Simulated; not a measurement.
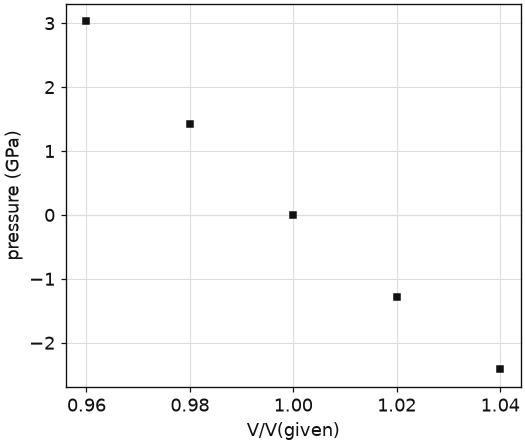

The plot gives the computed pressure against V/V(given).

How it was computed, with an electronic-structure code: periodic Kohn-Sham DFT of a crystal at fixed atoms, scaled to the stated factor times the given cell; pressure positive in compression. Level: PBE.

### For which of these solids was it computed?
A. NaI, Fm-3m (No. 225), 33.9 Å³/atom
B. Ge, Pm-3m (No. 221), 19.9 Å³/atom
C. TaC, Fm-3m (No. 225), 11.0 Å³/atom

B, Ge: pressure from −2.420 GPa to 3.027 GPa. The others give: NaI, pressure from −0.453 GPa to 1.623 GPa; TaC, pressure from −13.0 GPa to 28.8 GPa.

For NaI, limits of the calculation: no spin-orbit coupling on heavy atoms.

For TaC, limits of the calculation: no spin-orbit coupling on heavy atoms.

Time and hardware: 15 timed runs behind this took 1.8 to 18 s of wall time each (median 2.4 s), on one thread (processor not recorded). The program was a development build.
